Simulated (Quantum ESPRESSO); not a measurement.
## Electronic-structure run of KTaO₃ (part 2 of 2)

Continued. System: KTaO₃ (Pm-3m, 5 atoms in the cell). Method: Kohn-Sham DFT of a periodic cell, PBEsol, GBRV 1.5 PBEsol, no spin polarisation (Quantum ESPRESSO 7.5); cutoff 761.92 eV, 7×7×7 k-mesh, fermi-dirac of 0.05 eV. The structure derives from an entry of the Crystallography Open Database.

Geometry of the input (Å; fractional positions):
```
3.9883  0.0000  0.0000
0.0000  3.9883  0.0000
0.0000  0.0000  3.9883
Ta 0.0000  0.0000  0.0000
K  0.5000  0.5000  0.5000
O  0.0000  0.0000  0.5000
O  0.0000  0.5000  0.0000
O  0.5000  0.0000  0.0000
```

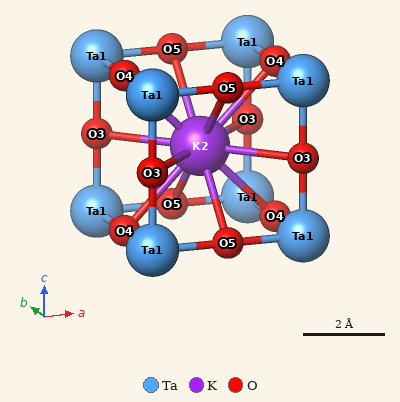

The structure as given in the input (ball-and-stick view of the cell of the calculation, seen slightly off an axis; atoms are numbered from 1 in the order of the input). An atom can appear more than once, as a periodic image.

## Output, continued
```
     total energy              =    -295.92554239 Ry
     estimated scf accuracy    <       0.00087355 Ry

     iteration #  6     ecut=    56.00 Ry     beta= 0.50
     Davidson diagonalization with overlap
     ethr =  2.18E-06,  avg # of iterations =  3.0

     negative rho (up, down):  9.814E-02 0.000E+00

     total energy              =    -295.92583351 Ry
     estimated scf accuracy    <       0.00021942 Ry

     iteration #  7     ecut=    56.00 Ry     beta= 0.50
     Davidson diagonalization with overlap
     ethr =  5.49E-07,  avg # of iterations =  1.4

     negative rho (up, down):  9.818E-02 0.000E+00

     total energy              =    -295.92584792 Ry
     estimated scf accuracy    <       0.00001493 Ry

     iteration #  8     ecut=    56.00 Ry     beta= 0.50
     Davidson diagonalization with overlap
     ethr =  3.73E-08,  avg # of iterations =  3.6

     negative rho (up, down):  9.818E-02 0.000E+00

     total energy              =    -295.92585544 Ry
     estimated scf accuracy    <       0.00000537 Ry

     iteration #  9     ecut=    56.00 Ry     beta= 0.50
     Davidson diagonalization with overlap
     ethr =  1.34E-08,  avg # of iterations =  1.4

     negative rho (up, down):  9.818E-02 0.000E+00

     total energy              =    -295.92585511 Ry
     estimated scf accuracy    <       0.00000134 Ry

     iteration # 10     ecut=    56.00 Ry     beta= 0.50
     Davidson diagonalization with overlap
     ethr =  3.36E-09,  avg # of iterations =  2.6

     negative rho (up, down):  9.818E-02 0.000E+00

     total energy              =    -295.92585550 Ry
     estimated scf accuracy    <       0.00000003 Ry

     iteration # 11     ecut=    56.00 Ry     beta= 0.50
     Davidson diagonalization with overlap
     ethr =  8.17E-11,  avg # of iterations =  4.2

     negative rho (up, down):  9.818E-02 0.000E+00

     total energy              =    -295.92585552 Ry
     estimated scf accuracy    <       0.00000001 Ry

     iteration # 12     ecut=    56.00 Ry     beta= 0.50
     Davidson diagonalization with overlap
     ethr =  2.92E-11,  avg # of iterations =  2.0

     negative rho (up, down):  9.818E-02 0.000E+00

     End of self-consistent calculation

          k = 0.0000 0.0000 0.0000 (  2969 PWs)   bands (ev):

   -58.7964 -25.3199 -25.3199 -25.3199 -18.4361  -8.7588  -8.0385  -8.0385
    -2.0611  -2.0611  -2.0611   6.2389   6.2389   6.2389   7.6005   7.6005
     7.6005   8.0474   8.0474   8.0474  10.8091  10.8091  10.8091  15.1493
    15.4904  15.4904  16.6132  16.6132

          k = 0.0000 0.0000 0.1429 (  3014 PWs)   bands (ev):

   -58.7964 -25.3366 -25.3191 -25.3191 -18.4306  -8.7026  -8.0339  -7.9270
    -2.0536  -2.0536  -2.0327   5.7463   6.2141   6.2141   7.2915   7.2915
     7.4968   7.5049   7.9503   7.9503  10.8386  11.4302  11.4302  15.4881
    15.5018  16.2952  16.8719  16.9318

          k = 0.0000 0.0000 0.2857 (  3034 PWs)   bands (ev):

   -58.7963 -25.3740 -25.3175 -25.3175 -18.4182  -8.6524  -8.0236  -7.5617
    -2.0364  -2.0364  -1.9680   4.4381   6.1562   6.1562   6.7276   6.7276
     6.8537   7.3022   7.8685   7.8685  10.9067  12.6272  12.6272  15.5199
    16.2328  17.2773  17.4829  18.1492

          k = 0.0000 0.0000 0.4286 (  3010 PWs)   bands (ev):

   -58.7962 -25.4035 -25.3162 -25.3162 -18.4082  -8.6543  -8.0154  -7.1766
    -2.0226  -2.0226  -1.9154   3.3685   6.1070   6.1070   6.3788   6.3788
     6.5420   7.1497   7.8254   7.8254  10.9633  13.5562  13.5562  15.5307
    16.9711  17.6524  18.0091  19.5673

          k = 0.0000 0.1429 0.1429 (  3021 PWs)   bands (ev):

   -58.7963 -25.3361 -25.3356 -25.3184 -18.4256  -8.6295  -7.9653  -7.8926
    -2.0646  -2.0449  -1.9996   5.6504   5.7997   6.1856   6.7045   7.0942
     7.4264   7.5577   7.7536   7.7547  11.3934  11.5128  11.8557  15.6715
    16.1190  16.6579  17.1249  17.2081

          k = 0.0000 0.1429 0.2857 (  3018 PWs)   bands (ev):

   -58.7962 -25.3731 -25.3342 -25.3168 -18.4143  -8.5526  -7.9338  -7.5670
    -2.0540  -2.0255  -1.9599   4.4337   5.5980   6.0533   6.1172   6.6220
     7.0695   7.4934   7.5979   7.7168  11.5042  12.6464  12.8545  15.9028
    16.7445  17.5782  17.6979  18.3552

          k = 0.0000 0.1429 0.4286 (  3019 PWs)   bands (ev):

   -58.7962 -25.4026 -25.3328 -25.3155 -18.4053  -8.5420  -7.9255  -7.1883
    -2.0327  -2.0097  -1.9399   3.3649   5.3666   5.8608   6.0540   6.3024
     6.8933   7.4554   7.5421   7.6164  11.5542  13.5654  13.7197  15.9734
    17.4479  17.9409  18.2080  19.5194

          k = 0.0000 0.2857 0.2857 (  3021 PWs)   bands (ev):

   -58.7962 -25.3716 -25.3708 -25.3152 -18.4056  -8.4184  -7.6430  -7.5405
    -2.0668  -2.0006  -1.9664   4.3905   4.4700   5.0836   6.0236   6.3235
     7.0642   7.2948   7.3060   8.1242  12.6085  12.7517  13.5289  16.1563
    17.7127  18.1708  18.3895  19.2362

          k = 0.0000 0.2857 0.4286 (  3034 PWs)   bands (ev):

   -58.7961 -25.4005 -25.3696 -25.3140 -18.3987  -8.3712  -7.6051  -7.2146
    -2.0515  -1.9940  -1.9805   3.3571   4.4452   4.6226   5.9348   6.0772
     7.0685   7.1876   7.2553   8.2612  12.7108  13.5863  14.2358  16.2720
    18.3737  18.5744  18.9270  19.7051

          k = 0.0000 0.4286 0.4286 (  3052 PWs)   bands (ev):

   -58.7961 -25.3989 -25.3988 -25.3127 -18.3934  -8.2954  -7.2463  -7.2282
    -2.0583  -2.0389  -1.9567   3.2943   3.4144   4.1789   5.8376   5.8656
     7.0485   7.1842   7.2340   8.5655  13.5895  13.6142  14.8238  16.3532
    18.7200  18.8932  19.9781  20.0184

          k = 0.1429 0.1429 0.1429 (  3029 PWs)   bands (ev):

   -58.7963 -25.3356 -25.3349 -25.3349 -18.4210  -8.5344  -7.8863  -7.8863
    -2.0673  -2.0673  -1.9594   5.5354   5.7896   5.7896   6.6393   6.6393
     6.8486   7.7014   7.7014   7.7856  11.7905  11.9265  11.9265  16.2274
    16.6918  16.6918  17.4029  17.4029

          k = 0.1429 0.1429 0.2857 (  3037 PWs)   bands (ev):

   -58.7962 -25.3723 -25.3336 -25.3332 -18.4106  -8.4244  -7.8721  -7.5671
    -2.0737  -2.0571  -1.9290   4.4303   5.4521   5.7424   6.0106   6.1102
     6.7468   7.5673   7.6465   7.8065  11.9345  12.8607  12.8985  16.7226
    16.8851  17.7858  17.9069  18.4867

          k = 0.1429 0.1429 0.4286 (  3026 PWs)   bands (ev):

   -58.7962 -25.4017 -25.3322 -25.3319 -18.4023  -8.4034  -7.8607  -7.1946
    -2.0793  -2.0046  -1.9477   3.3631   5.2208   5.6146   5.7771   5.9079
     6.7821   7.4269   7.6038   7.7307  11.9887  13.7134  13.7567  16.7250
    17.6142  18.1210  18.3893  19.4700

          k = 0.1429 0.2857 0.2857 (  3027 PWs)   bands (ev):

   -58.7961 -25.3707 -25.3700 -25.3318 -18.4023  -8.2426  -7.6272  -7.5296
    -2.0940  -2.0866  -1.9242   4.3906   4.4733   5.1014   5.6058   5.9087
     6.3090   7.5816   7.6711   8.1317  12.8631  12.9893  13.5559  17.0612
    17.7823  18.3746  18.4479  19.2425

          k = 0.1429 0.2857 0.4286 (  3032 PWs)   bands (ev):

   -58.7961 -25.3997 -25.3689 -25.3304 -18.3957  -8.1855  -7.5839  -7.2089
    -2.1147  -2.0593  -1.9652   3.3594   4.4552   4.6771   5.5068   5.7036
     6.2931   7.5675   7.6284   8.2676  12.9672  13.7668  14.2585  17.2038
    18.3231  18.6735  18.8983  19.2659

          k = 0.1429 0.4286 0.4286 (  3038 PWs)   bands (ev):

   -58.7960 -25.3981 -25.3980 -25.3291 -18.3903  -8.0996  -7.2322  -7.2126
    -2.1076  -2.1066  -2.0069   3.3023   3.4171   4.2942   5.4891   5.5280
     6.1811   7.6105   7.6407   8.5715  13.7807  13.8061  14.8488  17.2178
    18.7311  18.8968  19.3095  19.3910

          k = 0.2857 0.2857 0.2857 (  3028 PWs)   bands (ev):

   -58.7961 -25.3691 -25.3683 -25.3683 -18.3949  -7.8968  -7.5048  -7.5048
    -2.1560  -2.1560  -1.9523   4.3762   4.4824   4.4824   5.1098   5.3778
     5.3778   7.9694   7.9694   8.2294  13.5227  13.6506  13.6506  17.7571
    18.4938  18.4938  19.2706  19.2706

          k = 0.2857 0.2857 0.4286 (  3040 PWs)   bands (ev):

   -58.7960 -25.3978 -25.3674 -25.3669 -18.3889  -7.7809  -7.4846  -7.1958
    -2.2066  -2.1525  -2.0322   3.3651   4.4711   4.4930   4.7403   5.0781
     5.3833   8.0115   8.1385   8.3456  13.6486  14.2463  14.3549  18.1267
    18.3262  18.5013  19.3260  19.4870

          k = 0.2857 0.4286 0.4286 (  3029 PWs)   bands (ev):

   -58.7959 -25.3963 -25.3962 -25.3657 -18.3834  -7.6203  -7.1991  -7.1766
    -2.2349  -2.2187  -2.1364   3.3198   3.4233   4.5131   4.5611   5.0547
     5.0666   8.2130   8.2369   8.5864  14.3149  14.3437  14.9027  17.8368
    18.2794  18.4054  19.7698  19.8072

          k = 0.4286 0.4286 0.4286 (  3052 PWs)   bands (ev):

   -58.7959 -25.3949 -25.3947 -25.3947 -18.3779  -7.2087  -7.1469  -7.1469
    -2.3081  -2.3081  -2.2631   3.2867   3.4283   3.4283   4.7194   4.8076
     4.8076   8.5644   8.5644   8.6184  14.8906  14.9552  14.9552  17.7152
    17.7152  17.7628  19.5437  21.1353

     the Fermi energy is     9.7801 ev

!    total energy              =    -295.92585552 Ry
     estimated scf accuracy    <          4.8E-10 Ry
     smearing contrib. (-TS)   =      -0.00000000 Ry
     internal energy E=F+TS    =    -295.92585552 Ry

     The total energy is F=E-TS. E is the sum of the following terms:
     one-electron contribution =     -72.52694113 Ry
     hartree contribution      =      56.67495515 Ry
     xc contribution           =     -72.70939671 Ry
     ewald contribution        =    -207.36447283 Ry

     convergence has been achieved in  12 iterations

     negative rho (up, down):  9.818E-02 0.000E+00

     Forces acting on atoms (cartesian axes, Ry/au):

     atom    1 type  1   force =     0.00000000    0.00000000    0.00000000
     atom    2 type  2   force =     0.00000000    0.00000000    0.00000000
     atom    3 type  3   force =     0.00000000    0.00000000    0.00000000
     atom    4 type  3   force =     0.00000000    0.00000000    0.00000000
     atom    5 type  3   force =     0.00000000    0.00000000    0.00000000

     Total force =     0.000000     Total SCF correction =     0.000000

     Computing stress (Cartesian axis) and pressure

     negative rho (up, down):  9.818E-02 0.000E+00
          total   stress  (Ry/bohr**3)                   (kbar)     P=       -1.08
  -0.00000736   0.00000000   0.00000000           -1.08        0.00        0.00
   0.00000000  -0.00000736   0.00000000            0.00       -1.08        0.00
   0.00000000   0.00000000  -0.00000736            0.00        0.00       -1.08

=------------------------------------------------------------------------------=
   JOB DONE.
=------------------------------------------------------------------------------=
```

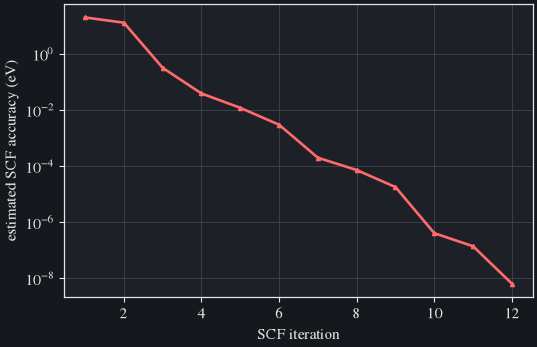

Convergence of the self-consistent field: estimated SCF accuracy against the iteration. The field takes 12 iterations in all.

## Results in brief

- outcome: converged
- space group (tolerance 0.01 Å): Pm-3m (221)
- electrons treated: 40
- free energy: −4026.2764 eV
- Fermi energy: 9.780 eV
- gap on the k-point mesh: 2.19 eV
- gap on the band path: 2.13 eV
- pressure: −0.11 GPa
- largest force (length of the vector): under 0.001 eV/Å
- wall time: 2 min (CPU time 4 min)
- peak memory: 0.6 GiB

## Remarks

Further notes kept with the run: eigenvalues not converged. Notes on the run: negative rho. Spin–orbit coupling is left out, which matters for Ta.

Hardware: 2 MPI ranks of Intel Xeon Platinum 8259CL (Skylake/Cascade Lake). The host was shared with other jobs.
